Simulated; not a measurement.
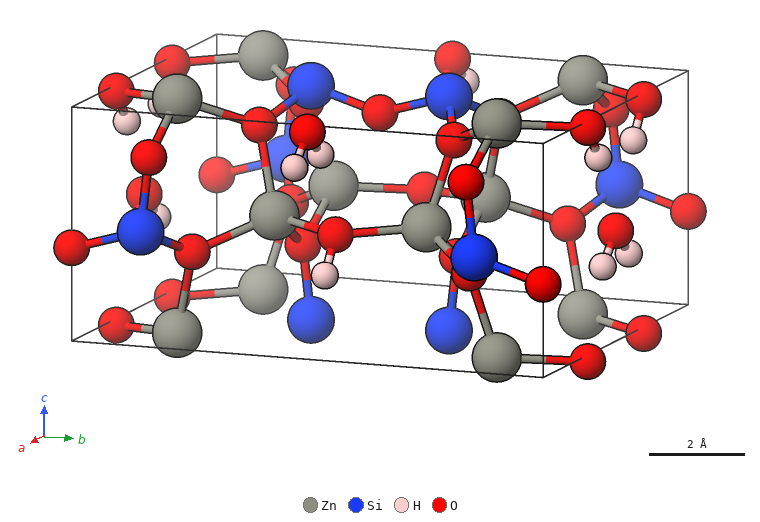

Fig. 1: The structure (ball-and-stick view of the cell 2 times as large as that of the calculation, set on its symmetry axes, seen slightly off an axis). An atom can appear more than once, as a periodic image.

**Band-structure calculation of Zn$_{2}$SiH$_{2}$O$_{5}$ (part 1 of 2)**

Zn$_{2}$SiH$_{2}$O$_{5}$ (20 atoms in the cell), computed with DFT PBEsol, scalar-relativistic, plane waves, PAW, no spin polarisation.

The structure derives from an entry of the Crystallography Open Database.

What the program printed
```
scf.n_extra_bands = 50 over 60 filled bands (N_el = 120.0): the run solves 110 bands
Engine: dft, x86_64-unknown-linux-gnu
Pseudopotentials: kind: paw
Pseudopotential: Zn, paw, valence charge 12, recommended cutoff 420 eV (normal), Zn.paw
Pseudopotential: Si, paw, valence charge 4, recommended cutoff 420 eV (normal), Si.paw
Pseudopotential: H, paw, valence charge 1, recommended cutoff 420 eV (normal), H.paw
Pseudopotential: O, paw, valence charge 6, recommended cutoff 420 eV (normal), O.paw
Functional definition: PBEsol
  exchange = pbesol_x
  correlation = pbesol_c
Crystal: 20 atoms, lattice volume = 228.996 Å³
Basis set: ecut = 420 eV, 4451 PW (Γ), exchange–correlation on 100×100×100 points (8 copies of the dense FFT grid, shifted against one another)
Bands: 110, of which v1, the nominal top of the filled ones, is band 60 counted from 1 (59 counted from 0)
Symmetry: 4 space group operations
Space group: Imm2 (ITA 44), of the structure as read, at distance tolerance 6.1e-5 Å
k-points: 46 of 216 (time reversal used)
Non-local potential: Zn, projectors of the file, l = 0: 2, l = 1: 2, l = 2: 3, l = 3: 1
Non-local potential: Si, projectors of the file, l = 0: 2, l = 1: 2, l = 2: 2
Non-local potential: H, projectors of the file, l = 0: 2, l = 1: 1
Non-local potential: O, projectors of the file, l = 0: 2, l = 1: 2, l = 2: 1
PAW form: soft (Blöchl's): semilocal exchange-correlation on the pseudo side does not see the compensation charge
PAW frozen core: Zn, regenerated for the run's functional, and the local potential with it (the file was generated under x = pbe(κ = 0.804, μ = 0.2195149727645171), c = pbe(β = 0.06672455060314922))
PAW frozen core: Si, regenerated for the run's functional, and the local potential with it (the file was generated under x = pbe(κ = 0.804, μ = 0.2195149727645171), c = pbe(β = 0.06672455060314922))
PAW frozen core: O, regenerated for the run's functional, and the local potential with it (the file was generated under x = pbe(κ = 0.804, μ = 0.2195149727645171), c = pbe(β = 0.06672455060314922))
PAW one-centre angular grid: Zn, 590 points (default); XC on 64 Gauss nodes
PAW one-centre angular grid: Si, 110 points (default); XC on 64 Gauss nodes
PAW one-centre angular grid: H, 110 points (default); XC on 64 Gauss nodes
PAW one-centre angular grid: O, 110 points (default); XC on 64 Gauss nodes
Initial density: superposition of atomic densities (neutral atoms: chi_scale 0, normalization atom), corrected by the library's trained network
Initial wavefunctions: pseudopotential atomic-orbital guess
Functional: x = pbesol(κ = 0.804, μ = 0.12345679012345678), c = pbesol(β = 0.046)
SCF iter   1: F=—  HF=-20047.472224 eV  |F-HF|=—  |Δ(HF+E_count)|=         —  Δρ=1.22e-2  dr2=2.65e-1  ethr=1.77e-3  ⟨swp⟩=6.0  Hψ=24468  notcnv=0  defer=859
preconditioner: auto → Resta (q_TF=auto, 2.450 Å⁻¹)  ε∞=3.1  [insulator: Δε(μ)=3.104 eV  Ē_g=18.729 eV  σ=0.020 eV  W_gap=1.00  n_scr=50 (ndim 8)  ℏωp=26.9 eV  f_vac=0.153  D(μ)=0.00/eV (n_scr^D=0)  ε∞_Penn≈3.1]
SCF iter   2: F=—  HF=-20047.395594 eV  |F-HF|=—  |Δ(HF+E_count)|=   7.66e-2  Δρ=2.24e-3  dr2=5.56e-3  ethr=2.21e-4  ⟨swp⟩=3.0  Hψ=8869  notcnv=0  defer=2033
SCF iter   3: F=—  HF=-20047.394781 eV  |F-HF|=—  |Δ(HF+E_count)|=   8.14e-4  Δρ=1.02e-3  dr2=1.85e-3  ethr=4.63e-6  ⟨swp⟩=2.0  Hψ=5520  notcnv=0  defer=2033
SCF iter   4: F=—  HF=-20047.394992 eV  |F-HF|=—  |Δ(HF+E_count)|=   2.11e-4  Δρ=5.43e-4  dr2=5.38e-4  ethr=1.54e-6  ⟨swp⟩=2.0  Hψ=5683  notcnv=0  defer=2033
SCF iter   5: F=—  HF=-20047.394944 eV  |F-HF|=—  |Δ(HF+E_count)|=   4.77e-5  Δρ=1.04e-4  dr2=2.81e-5  ethr=4.48e-7  ⟨swp⟩=2.0  Hψ=5771  notcnv=0  defer=2033
SCF iter   6: F=—  HF=-20047.395034 eV  |F-HF|=—  |Δ(HF+E_count)|=   9.00e-5  Δρ=5.51e-5  dr2=5.15e-6  ethr=2.34e-8  ⟨swp⟩=2.0  Hψ=5741  notcnv=0  defer=2033
SCF iter   7: F=—  HF=-20047.395035 eV  |F-HF|=—  |Δ(HF+E_count)|=   9.47e-7  Δρ=2.13e-5  dr2=5.88e-7  ethr=4.29e-9  ⟨swp⟩=2.2  Hψ=5765  notcnv=0  defer=2033
SCF iter   8: F=—  HF=-20047.395035 eV  |F-HF|=—  |Δ(HF+E_count)|=   2.01e-7  Δρ=8.82e-6  dr2=1.01e-7  ethr=8.33e-11  ⟨swp⟩=21.2  Hψ=47943  notcnv=0
SCF iter   9: F=-20047.395035 eV  HF=-20047.395035 eV  |F-HF|=3.81e-9  |Δ(HF+E_count)|=   1.14e-7  Δρ=4.64e-6  dr2=3.30e-8  ethr=8.33e-11  ⟨swp⟩=10.3  Hψ=29369  notcnv=0
SCF 1 converged in 9 iterations: F = -20047.395035 eV  dr2 = 3.30e-8
  greatest PAW one-centre occupation: 0.988 electrons in one spin orbital (limit 2), on the Zn atom at site 3 (counted from 0), in its partial waves of l = 2
```

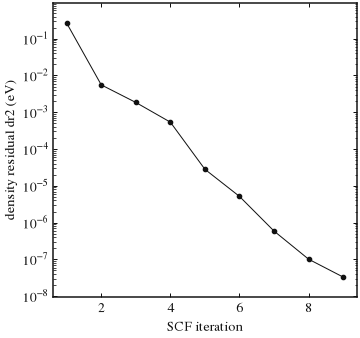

Fig. 2: Convergence of the self-consistent field: density residual dr2 against the SCF iteration. The residual falls at every step.

```
NSCF: frozen V_eff on 114 k-points
NSCF: frozen V_eff on 125 k-points
SCF converged after 9 iterations
Free energy (F): -20047.395035 eV
Harris-Foulkes:  -20047.395035 eV  (|F-HF|=3.81e-9)
Internal energy: -20047.395035 eV  (E = F + TS)
E sigma→0 (E₀):  -20047.395035 eV
Fermi energy:    4.684989 eV
--- Per-component energies (eV) ---
  E_band       = -319.673358
  E_kinetic    = 2427.306869
  E_local      = -13123.836843  (includes V_loc(G=0)·N_el)
  E_nonlocal   = 3026.641629
  E_hartree    = 5308.856630
  E_xc         = -1411.058108
  E_vxc        = -1278.427116  (∫ρ·V_xc dr)
  E_paw        = -9712.877336  (= ΣΔE_a)
  E_vpaw       = -1989.096408  (= ΣTr[D̂ρ^β])
  E_aug_tail   = 0.018878  (compensation charges beyond the density's cutoff)
  E_ewald      = -6566.052174
  E_core_change = 3.605420  (= ΣΔE_core)
  E_smearing   = -0.000000  (= −TS)
  E_closure    = 0.000000  (closes the sum)
  Σ components = -20047.395035   (vs F -20047.395035, Δ=0.00e0)
--- Forces (eV/Å), atoms counted from 1 ---
  atom   1  Zn    -0.00044553    -0.00089763     0.00179212
  atom   2  Zn     0.00044553     0.00089763     0.00179212
  atom   3  Zn     0.00044553    -0.00089763     0.00179212
  atom   4  Zn    -0.00044553     0.00089763     0.00179212
  atom   5  Si     0.00000000    -0.00007956     0.00420102
  atom   6  Si     0.00000000     0.00007956     0.00420102
  atom   7  H      0.00016451     0.00000000     0.00016366
  atom   8  H     -0.00016451     0.00000000     0.00016366
  atom   9  H     -0.00203967     0.00000000     0.00123542
  atom  10  H      0.00203967    -0.00000000     0.00123542
  atom  11  O      0.00011111     0.00018225    -0.00278091
  atom  12  O     -0.00011111    -0.00018225    -0.00278091
  atom  13  O     -0.00011111     0.00018225    -0.00278091
  atom  14  O      0.00011111    -0.00018225    -0.00278091
  atom  15  O      0.00000000     0.00053667    -0.00281436
  atom  16  O     -0.00000000    -0.00053667    -0.00281436
  atom  17  O      0.00004765     0.00000000    -0.00021950
  atom  18  O     -0.00004765     0.00000000    -0.00021950
  atom  19  O      0.00000000     0.00000000     0.00100244
  atom  20  O      0.00000000     0.00000000    -0.00221977
  max |Σ_I F_I| component: 4.00e-5 eV/Å
--- Stress (GPa, compression-positive) ---
       -0.006414       0.000000       0.000000
        0.000000       0.026060       0.000000
        0.000000       0.000000      -0.012733
  P = ⅓ Tr σ = 0.0023 GPa (0.023 kbar)
--- Band table (eV; the first three rows and the last of 46) ---
  k-point 0: bands = ["-15.9011", "-15.5586", "-15.0017", "-14.6688", "-14.6433", "-14.3692", "-14.2071", "-13.9798", "-13.9628", "-13.9557", "-4.5954", "-3.2647", "-3.1448", "-2.9064", "-2.8287", "-2.6120", "-2.4017", "-2.3222", "-2.0557", "-1.9916", "-1.8947", "-1.7674", "-1.7264", "-1.7253", "-1.6965", "-1.4979", "-1.3845", "-1.2279", "-1.1116", "-0.9603", "-0.8145", "-0.7618", "-0.7412", "-0.6553", "-0.5806", "-0.5771", "-0.4979", "-0.4136", "-0.1963", "-0.1239", "0.2240", "0.6839", "0.6920", "0.7503", "0.8184", "1.0297", "1.4108", "1.4395", "1.8526", "1.9070", "1.9256", "2.0815", "2.0848", "2.1634", "2.3356", "2.4608", "2.5907", "2.8167", "2.8328", "2.9117", "6.2969", "10.0382", "10.2398", "10.2655", "10.3674", "11.4510", "11.4724", "11.9880", "12.2516", "12.4345", "12.8441", "13.1304", "13.1999", "13.2348", "13.2583", "13.7184", "13.7313", "13.9622", "14.2450", "14.3525", "14.5221", "14.9120", "15.2479", "15.2537", "15.2721", "15.7586", "15.8902", "16.2565", "16.5140", "17.0169", "17.0501", "17.5763", "18.2400", "18.2658", "18.5008", "18.9982", "19.5728", "19.7085", "19.8686", "19.8700", "20.6373", "20.8085", "21.0135", "21.0378", "21.5430", "21.7783", "22.4508", "22.8717", "22.8795", "23.3214"]
  k-point 1: bands = ["-15.8864", "-15.5618", "-15.0379", "-14.6669", "-14.6458", "-14.3605", "-14.1823", "-13.9823", "-13.9710", "-13.9518", "-4.6059", "-3.2676", "-3.1395", "-2.9478", "-2.7782", "-2.6030", "-2.4118", "-2.3031", "-2.0581", "-1.9868", "-1.9015", "-1.7609", "-1.7484", "-1.7268", "-1.6813", "-1.5264", "-1.4184", "-1.2461", "-1.0753", "-0.9207", "-0.8671", "-0.7678", "-0.7301", "-0.6736", "-0.5998", "-0.5631", "-0.4819", "-0.3801", "-0.1479", "-0.0372", "0.2363", "0.5674", "0.6678", "0.7407", "0.8736", "1.0614", "1.3618", "1.4001", "1.7752", "1.8937", "1.9812", "2.0912", "2.1183", "2.1587", "2.3412", "2.4865", "2.5933", "2.7577", "2.8076", "2.9054", "6.5172", "9.4608", "9.8986", "10.6172", "10.8437", "11.3746", "11.6304", "12.0043", "12.3626", "12.4071", "12.8373", "12.9228", "13.0892", "13.2511", "13.3293", "13.4108", "13.7131", "13.9848", "14.1967", "14.5251", "14.6589", "14.8577", "14.9952", "15.3257", "15.5233", "15.6566", "15.8760", "16.3326", "16.6014", "16.8173", "17.0988", "17.6550", "18.1991", "18.3680", "18.7864", "19.0350", "19.2609", "19.7460", "20.0223", "20.2717", "20.5406", "20.6662", "21.0425", "21.3028", "21.6546", "21.7030", "22.3289", "22.6341", "22.9057", "23.3150"]
```

Time and hardware: the PBEsol single point behind this (20 atoms in its input) took 1.8 min on 8 threads of Intel Xeon at 2.5 GHz (Skylake/Cascade Lake), with a peak memory of 2.9 GiB. Launch command: `dft run input.yaml --threads 8 --pin off --max-ram 22528MiB --backend cpu --events-out ev --progress --plain --runs-dir out`. The host was shared, so the time is rough. The program was a development build.
